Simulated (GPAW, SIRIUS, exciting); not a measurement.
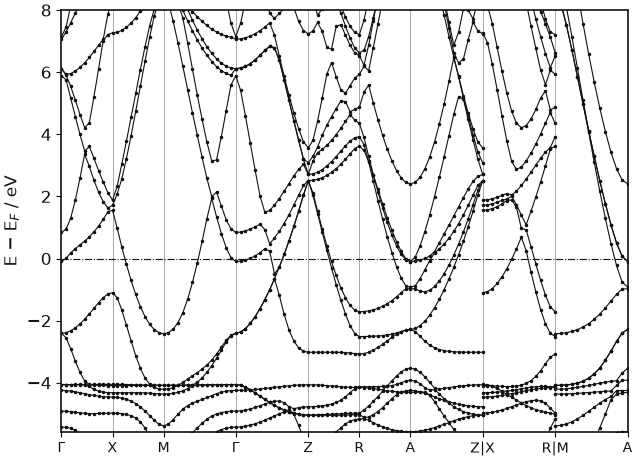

Band structure. Energies are counted from the Fermi level.

Which system does the plot belong to?
A. CuAl2, space group P4/mmm (No. 123), 3 atoms in the cell (a = 4.105 Å, c = 2.891 Å (tetragonal axes)); WC
B. rocksalt CoO, space group Fm-3m (No. 225), 2 atoms in the primitive cell (cubic a = 4.263 Å); PBE+SOC
C. zincblende AlAs, space group F-43m, 2 atoms in the primitive cell (cubic a = 5.661 Å); PBEsol

A. A metal: bands cross the Fermi level along this path. A primitive tetragonal lattice: the path Γ–X–M–Γ–Z–R–A–Z|X–R|M–A runs through the special points of its Brillouin zone.

exciting; WC with TS dispersion, all-electron LAPW+lo, shipped species files, valence relativity iora*, no spin polarisation, no spin-orbit coupling, 7×7×9 k mesh, Fermi-Dirac smearing of 0.027 eV.

The k mesh is thin for a metal, so its Fermi level is uncertain. The cell comes from a database of computed structures, and whether it is the stable form of this composition wasn't checked.
